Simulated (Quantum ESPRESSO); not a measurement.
# Electronic-structure run, with input and output: SnSe2 (part 1 of 2)

SnSe2 (P-3m1, 3 atoms in the cell), computed with Kohn-Sham DFT of a periodic cell, PBEsol, PseudoDojo 0.4.1 SR PBEsol standard, no spin polarisation (Quantum ESPRESSO 7.5).

The structure derives from an entry of the Crystallography Open Database.

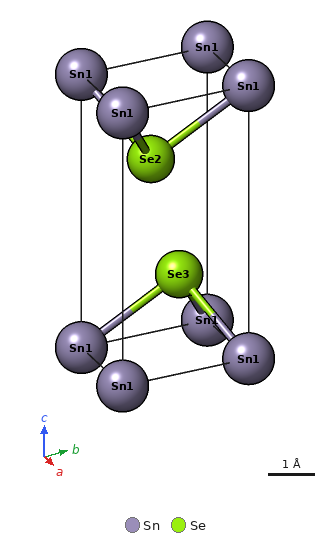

Figure 1. The input geometry (ball-and-stick view of the cell of the calculation, seen slightly off an axis; atoms are numbered from 1 in the order of the input). Near neighbours in the crystal (not all of them lie inside the picture): Sn has 6 Se at 2.68 Å; Se has 3 Sn at 2.68 Å.

### Key numbers

| quantity | value |
| --- | --- |
| outcome | converged |
| space group (tolerance 0.01 Å) | P-3m1 (164) |
| electrons treated | 46 |
| free energy | −8731.7169 eV |
| Fermi energy of the self-consistent step | 8.850 eV |
| gap on the k-point mesh | 0.72 eV |
| gap on the band path | 0.66 eV |
| pressure | 2.72 GPa |
| largest force (length of the vector) | 0.630 eV/Å |
| hardware | 2 threads of Intel Xeon (Sapphire Rapids), 32 GiB of memory available, shared host |
| wall time | 2.3 min (CPU time 4.5 min) |
| peak memory | 0.36 GiB |

### Input
```
&CONTROL
  calculation = 'scf'
  prefix = 'pwscf'
  outdir = './tmp'
  pseudo_dir = './pseudo'
  tprnfor = .true.
  tstress = .true.
  disk_io = 'low'
/
&SYSTEM
  ibrav = 0
  celldm(1) = 8
  nat = 3
  ntyp = 2
  ecutwfc = 86
  nbnd = 32
  occupations = 'smearing'
  smearing = 'fd'
  degauss = 0.00367493
/
&ELECTRONS
  conv_thr = 6d-10
  electron_maxstep = 120
  mixing_beta = 0.5
/
ATOMIC_SPECIES
Sn   118.7100 Sn.upf
Se    78.9710 Se.upf
CELL_PARAMETERS alat
  0.9002182826186   0.0000000000000   0.0000000000000
 -0.4501091413093   0.7796119016936   0.0000000000000
  0.0000000000000   0.0000000000000   1.4494199375880
ATOMIC_POSITIONS crystal
Sn     0.0000000000    0.0000000000    0.0000000000
Se     0.6666666667    0.3333333333    0.7510000000
Se     0.3333333333    0.6666666667    0.2490000000
K_POINTS automatic
8 8 5 0 0 0
```

### File bands.in
```
&CONTROL
  calculation = 'bands'
  prefix = 'pwscf'
  outdir = './tmp'
  pseudo_dir = './pseudo'
  disk_io = 'low'
  verbosity = 'high'
/
&SYSTEM
  ibrav = 0
  celldm(1) = 8
  nat = 3
  ntyp = 2
  ecutwfc = 86
  nbnd = 32
  occupations = 'smearing'
  smearing = 'fd'
  degauss = 0.00367493
/
&ELECTRONS
  conv_thr = 1d-08
  electron_maxstep = 120
  mixing_beta = 0.5
  diago_full_acc = .true.
  startingwfc = 'random'
/
ATOMIC_SPECIES
Sn   118.7100 Sn.upf
Se    78.9710 Se.upf
CELL_PARAMETERS alat
  0.9002182826186   0.0000000000000   0.0000000000000
 -0.4501091413093   0.7796119016936   0.0000000000000
  0.0000000000000   0.0000000000000   1.4494199375880
ATOMIC_POSITIONS crystal
Sn     0.0000000000    0.0000000000    0.0000000000
Se     0.6666666667    0.3333333333    0.7510000000
Se     0.3333333333    0.6666666667    0.2490000000
K_POINTS crystal
60
 0.0000000000  0.0000000000  0.0000000000 1
 0.0714285714  0.0000000000  0.0000000000 1
 0.1428571429  0.0000000000  0.0000000000 1
 0.2142857143  0.0000000000  0.0000000000 1
 0.2857142857  0.0000000000  0.0000000000 1
 0.3571428571  0.0000000000  0.0000000000 1
 0.4285714286  0.0000000000  0.0000000000 1
 0.5000000000  0.0000000000  0.0000000000 1
 0.4583333333  0.0833333333  0.0000000000 1
 0.4166666667  0.1666666667  0.0000000000 1
 0.3750000000  0.2500000000  0.0000000000 1
 0.3333333333  0.3333333333  0.0000000000 1
 0.2962962963  0.2962962963  0.0000000000 1
 0.2592592593  0.2592592593  0.0000000000 1
 0.2222222222  0.2222222222  0.0000000000 1
 0.1851851852  0.1851851852  0.0000000000 1
 0.1481481481  0.1481481481  0.0000000000 1
 0.1111111111  0.1111111111  0.0000000000 1
 0.0740740741  0.0740740741  0.0000000000 1
 0.0370370370  0.0370370370  0.0000000000 1
 0.0000000000  0.0000000000  0.0000000000 1
 0.0000000000  0.0000000000  0.1250000000 1
 0.0000000000  0.0000000000  0.2500000000 1
 0.0000000000  0.0000000000  0.3750000000 1
 0.0000000000  0.0000000000  0.5000000000 1
 0.0625000000  0.0000000000  0.5000000000 1
 0.1250000000  0.0000000000  0.5000000000 1
 0.1875000000  0.0000000000  0.5000000000 1
 0.2500000000  0.0000000000  0.5000000000 1
 0.3125000000  0.0000000000  0.5000000000 1
 0.3750000000  0.0000000000  0.5000000000 1
 0.4375000000  0.0000000000  0.5000000000 1
 0.5000000000  0.0000000000  0.5000000000 1
 0.4666666667  0.0666666667  0.5000000000 1
 0.4333333333  0.1333333333  0.5000000000 1
 0.4000000000  0.2000000000  0.5000000000 1
 0.3666666667  0.2666666667  0.5000000000 1
 0.3333333333  0.3333333333  0.5000000000 1
 0.3030303030  0.3030303030  0.5000000000 1
 0.2727272727  0.2727272727  0.5000000000 1
 0.2424242424  0.2424242424  0.5000000000 1
 0.2121212121  0.2121212121  0.5000000000 1
 0.1818181818  0.1818181818  0.5000000000 1
 0.1515151515  0.1515151515  0.5000000000 1
 0.1212121212  0.1212121212  0.5000000000 1
 0.0909090909  0.0909090909  0.5000000000 1
 0.0606060606  0.0606060606  0.5000000000 1
 0.0303030303  0.0303030303  0.5000000000 1
 0.0000000000  0.0000000000  0.5000000000 1
 0.5000000000  0.0000000000  0.5000000000 1
 0.5000000000  0.0000000000  0.3750000000 1
 0.5000000000  0.0000000000  0.2500000000 1
 0.5000000000  0.0000000000  0.1250000000 1
 0.5000000000  0.0000000000  0.0000000000 1
 0.3333333333  0.3333333333  0.0000000000 1
 0.3333333333  0.3333333333  0.1000000000 1
 0.3333333333  0.3333333333  0.2000000000 1
 0.3333333333  0.3333333333  0.3000000000 1
 0.3333333333  0.3333333333  0.4000000000 1
 0.3333333333  0.3333333333  0.5000000000 1
```

Launched with:
```bash
OMP_NUM_THREADS=1 mpirun -n 2 pw.x -nk 2 -in pw.in > pw.out
OMP_NUM_THREADS=1 mpirun -n 2 pw.x -nk 2 -in bands.in > bands.out
```

### Output
```
This program is part of the open-source Quantum ESPRESSO suite
     for quantum simulation of materials; please cite
         "P. Giannozzi et al., J. Phys.:Condens. Matter 21 395502 (2009);
         "P. Giannozzi et al., J. Phys.:Condens. Matter 29 465901 (2017);
         "P. Giannozzi et al., J. Chem. Phys. 152 154105 (2020);
          URL
     in publications or presentations arising from this work. More details at

     Message from routine setup:
     using ibrav=0 with symmetry is DISCOURAGED, use correct ibrav instead

     K-points division:     npool     =       2
     Subspace diagonalization in iterative solution of the eigenvalue problem:
     a serial algorithm will be used

     G-vector sticks info
     --------------------
     sticks:   dense  smooth     PW     G-vecs:    dense   smooth      PW
     Sum        1237    1237    349                56157    56157    8461

     Using Slab Decomposition

     bravais-lattice index     =            0
     lattice parameter (alat)  =       8.0000  a.u.
     unit-cell volume          =     520.8234 (a.u.)^3
     number of atoms/cell      =            3
     number of atomic types    =            2
     number of electrons       =        46.00
     number of Kohn-Sham states=           32
     kinetic-energy cutoff     =      86.0000  Ry
     charge density cutoff     =     344.0000  Ry
     scf convergence threshold =      6.0E-10
     mixing beta               =       0.5000
     number of iterations used =            8  plain     mixing
     Exchange-correlation= PBESOL
                           (   1   4  10   8   0   0   0)

     celldm(1)=   8.000000  celldm(2)=   0.000000  celldm(3)=   0.000000
     celldm(4)=   0.000000  celldm(5)=   0.000000  celldm(6)=   0.000000

     crystal axes: (cart. coord. in units of alat)
               a(1) = (   0.900218   0.000000   0.000000 )
               a(2) = (  -0.450109   0.779612   0.000000 )
               a(3) = (   0.000000   0.000000   1.449420 )

     reciprocal axes: (cart. coord. in units 2 pi/alat)
               b(1) = (  1.110842  0.641345 -0.000000 )
               b(2) = (  0.000000  1.282689  0.000000 )
               b(3) = (  0.000000 -0.000000  0.689931 )

     PseudoPot. # 1 for Sn read from file:
     Sn.upf
     Pseudo is Norm-conserving + core correction, Zval = 14.0
     Generated using ONCVPSP code by D. R. Hamann
     Using radial grid of 1628 points,  6 beta functions with:
                l(1) =   0
                l(2) =   0
                l(3) =   1
                l(4) =   1
                l(5) =   2
                l(6) =   2

     PseudoPot. # 2 for Se read from file:
     Se.upf
     Pseudo is Norm-conserving + core correction, Zval = 16.0
     Generated using ONCVPSP code by D. R. Hamann
     Using radial grid of 1198 points,  6 beta functions with:
                l(1) =   0
                l(2) =   0
                l(3) =   1
                l(4) =   1
                l(5) =   2
                l(6) =   2

     atomic species   valence    mass     pseudopotential
     Sn               14.00   118.71000     Sn( 1.00)
     Se               16.00    78.97100     Se( 1.00)

     12 Sym. Ops., with inversion, found

   Cartesian axes

     site n.     atom                  positions (alat units)
         1        Sn     tau(   1) = (   0.0000000   0.0000000   0.0000000  )
         2        Se     tau(   2) = (   0.4501091   0.2598706   1.0885144  )
         3        Se     tau(   3) = (  -0.0000000   0.5197413   0.3609056  )

     number of k points=    40  Fermi-Dirac smearing, width (Ry)=  0.0037
                       cart. coord. in units 2pi/alat
        k(    1) = (   0.0000000   0.0000000   0.0000000), wk =   0.0062500
        k(    2) = (   0.0000000   0.0000000   0.1379862), wk =   0.0125000
        k(    3) = (   0.0000000   0.0000000   0.2759725), wk =   0.0125000
        k(    4) = (   0.0000000   0.1603362   0.0000000), wk =   0.0375000
        k(    5) = (   0.0000000   0.1603362   0.1379862), wk =   0.0375000
        k(    6) = (   0.0000000   0.1603362   0.2759725), wk =   0.0375000
        k(    7) = (   0.0000000   0.3206724   0.0000000), wk =   0.0375000
        k(    8) = (   0.0000000   0.3206724   0.1379862), wk =   0.0375000
        k(    9) = (   0.0000000   0.3206724   0.2759725), wk =   0.0375000
        k(   10) = (   0.0000000   0.4810086   0.0000000), wk =   0.0375000
        k(   11) = (   0.0000000   0.4810086   0.1379862), wk =   0.0375000
        k(   12) = (   0.0000000   0.4810086   0.2759725), wk =   0.0375000
        k(   13) = (   0.0000000  -0.6413447   0.0000000), wk =   0.0187500
        k(   14) = (   0.0000000  -0.6413447   0.1379862), wk =   0.0375000
        k(   15) = (   0.0000000  -0.6413447   0.2759725), wk =   0.0375000
        k(   16) = (   0.1388552   0.2405043   0.0000000), wk =   0.0375000
        k(   17) = (   0.1388552   0.2405043   0.1379862), wk =   0.0750000
        k(   18) = (   0.1388552   0.2405043   0.2759725), wk =   0.0750000
        k(   19) = (   0.1388552   0.4008405   0.0000000), wk =   0.0750000
        k(   20) = (   0.1388552   0.4008405   0.1379862), wk =   0.0750000
        k(   21) = (   0.1388552   0.4008405   0.2759725), wk =   0.0750000
        k(   22) = (   0.1388552   0.5611767   0.0000000), wk =   0.0750000
        k(   23) = (   0.1388552   0.5611767   0.1379862), wk =   0.0750000
        k(   24) = (   0.1388552   0.5611767   0.2759725), wk =   0.0750000
        k(   25) = (   0.2777104   0.4810086   0.0000000), wk =   0.0375000
        k(   26) = (   0.2777104   0.4810086   0.1379862), wk =   0.0750000
        k(   27) = (   0.2777104   0.4810086   0.2759725), wk =   0.0750000
        k(   28) = (   0.2777104   0.6413447   0.0000000), wk =   0.0375000
        k(   29) = (   0.2777104   0.6413447   0.1379862), wk =   0.0750000
        k(   30) = (   0.2777104   0.6413447   0.2759725), wk =   0.0750000
        k(   31) = (   0.0000000   0.1603362  -0.1379862), wk =   0.0375000
        k(   32) = (   0.0000000   0.1603362  -0.2759725), wk =   0.0375000
        k(   33) = (   0.0000000   0.3206724  -0.1379862), wk =   0.0375000
        k(   34) = (   0.0000000   0.3206724  -0.2759725), wk =   0.0375000
        k(   35) = (   0.0000000   0.4810086  -0.1379862), wk =   0.0375000
        k(   36) = (   0.0000000   0.4810086  -0.2759725), wk =   0.0375000
        k(   37) = (  -0.1388552   0.4008405  -0.1379862), wk =   0.0750000
        k(   38) = (  -0.1388552   0.4008405  -0.2759725), wk =   0.0750000
        k(   39) = (  -0.1388552   0.5611767  -0.1379862), wk =   0.0750000
        k(   40) = (  -0.1388552   0.5611767  -0.2759725), wk =   0.0750000

     Dense  grid:    56157 G-vectors     FFT dimensions: (  45,  45,  72)

     Initial potential from superposition of free atoms

     starting charge      45.9985, renormalised to      46.0000
     Starting wfcs are   27 randomized atomic wfcs +    5 random wfcs

     Self-consistent Calculation

     iteration #  1     ecut=    86.00 Ry     beta= 0.50
     Davidson diagonalization with overlap
     ethr =  1.00E-02,  avg # of iterations =  6.0

     Threshold (ethr) on eigenvalues was too large:
     Diagonalizing with lowered threshold

     Davidson diagonalization with overlap
     ethr =  1.49E-04,  avg # of iterations =  4.2

     total energy              =    -641.75551685 Ry
     estimated scf accuracy    <       0.06725111 Ry

     iteration #  2     ecut=    86.00 Ry     beta= 0.50
     Davidson diagonalization with overlap
     ethr =  1.46E-04,  avg # of iterations =  2.0

     total energy              =    -641.76623555 Ry
     estimated scf accuracy    <       0.01427113 Ry

     iteration #  3     ecut=    86.00 Ry     beta= 0.50
     Davidson diagonalization with overlap
     ethr =  3.10E-05,  avg # of iterations =  2.8

     total energy              =    -641.76900683 Ry
     estimated scf accuracy    <       0.00275746 Ry

     iteration #  4     ecut=    86.00 Ry     beta= 0.50
     Davidson diagonalization with overlap
     ethr =  5.99E-06,  avg # of iterations =  3.8

     total energy              =    -641.76933805 Ry
     estimated scf accuracy    <       0.00020477 Ry

     iteration #  5     ecut=    86.00 Ry     beta= 0.50
     Davidson diagonalization with overlap
     ethr =  4.45E-07,  avg # of iterations =  2.5

     total energy              =    -641.76935271 Ry
     estimated scf accuracy    <       0.00000548 Ry

     iteration #  6     ecut=    86.00 Ry     beta= 0.50
     Davidson diagonalization with overlap
     ethr =  1.19E-08,  avg # of iterations =  2.0

     total energy              =    -641.76935367 Ry
     estimated scf accuracy    <       0.00000051 Ry

     iteration #  7     ecut=    86.00 Ry     beta= 0.50
     Davidson diagonalization with overlap
     ethr =  1.10E-09,  avg # of iterations =  2.1

     total energy              =    -641.76935376 Ry
     estimated scf accuracy    <       0.00000002 Ry

     iteration #  8     ecut=    86.00 Ry     beta= 0.50
     Davidson diagonalization with overlap
     ethr =  4.31E-11,  avg # of iterations =  2.5

     total energy              =    -641.76935377 Ry
     estimated scf accuracy    <          2.6E-09 Ry

     iteration #  9     ecut=    86.00 Ry     beta= 0.50
     Davidson diagonalization with overlap
     ethr =  5.69E-12,  avg # of iterations =  2.1

     End of self-consistent calculation

          k = 0.0000 0.0000 0.0000 (  7055 PWs)   bands (ev):

   -38.4530 -38.4530 -38.4529 -38.4529 -38.4000 -38.4000 -38.3993 -38.3993
   -38.3811 -38.3808 -12.7567 -12.7567 -12.7157 -12.7018 -12.7018  -5.5804
    -3.7882   2.3512   7.7636   7.7636   8.0649   8.0649   8.4716   9.4389
    11.3087  13.0450  13.0450  16.5024  17.3631  17.3631  17.9341  18.5006

          k = 0.0000 0.0000 0.1380 (  7030 PWs)   bands (ev):

   -38.4530 -38.4530 -38.4529 -38.4529 -38.3999 -38.3999 -38.3994 -38.3994
   -38.3810 -38.3809 -12.7567 -12.7567 -12.7156 -12.7018 -12.7018  -5.5281
    -3.9013   2.6252   7.5720   7.7249   7.7249   8.1253   8.1253  10.1332
    11.3141  12.9464  12.9464  16.7417  17.1250  17.1250  17.2661  18.9506

          k = 0.0000 0.0000 0.2760 (  7060 PWs)   bands (ev):

   -38.4530 -38.4530 -38.4529 -38.4529 -38.3998 -38.3998 -38.3995 -38.3995
   -38.3810 -38.3809 -12.7567 -12.7567 -12.7156 -12.7018 -12.7018  -5.4288
    -4.0932   3.1644   6.5620   7.6800   7.6800   8.2065   8.2065  10.7440
    11.2884  12.7949  12.7949  16.5871  16.8368  16.8368  17.2767  18.9786

          k = 0.0000 0.1603 0.0000 (  7019 PWs)   bands (ev):

   -38.4530 -38.4529 -38.4529 -38.4528 -38.4000 -38.4000 -38.3994 -38.3993
   -38.3810 -38.3808 -12.7645 -12.7510 -12.7114 -12.7053 -12.7010  -5.4233
    -3.6866   2.3755   6.3050   7.1796   7.3006   8.3206   8.4772  10.5086
    12.0075  12.8286  13.3494  16.0612  16.8511  17.5436  17.7207  18.1218

          k = 0.0000 0.1603 0.1380 (  7029 PWs)   bands (ev):

   -38.4529 -38.4529 -38.4529 -38.4528 -38.3999 -38.3999 -38.3995 -38.3994
   -38.3810 -38.3808 -12.7645 -12.7510 -12.7114 -12.7053 -12.7010  -5.3715
    -3.7943   2.5903   6.4046   7.2594   7.2692   7.8958   8.1999  10.5979
    12.1668  12.9821  13.4417  16.0028  16.5868  17.2067  17.8785  18.8520

          k = 0.0000 0.1603 0.2760 (  7037 PWs)   bands (ev):

   -38.4530 -38.4529 -38.4529 -38.4528 -38.3998 -38.3998 -38.3996 -38.3995
   -38.3809 -38.3809 -12.7645 -12.7510 -12.7113 -12.7053 -12.7010  -5.2735
    -3.9785   3.0082   6.5816   6.7016   7.2938   7.5696   8.1693  10.7281
    12.1998  13.3173  13.3202  15.6020  16.7198  17.1146  17.8083  19.1435
```
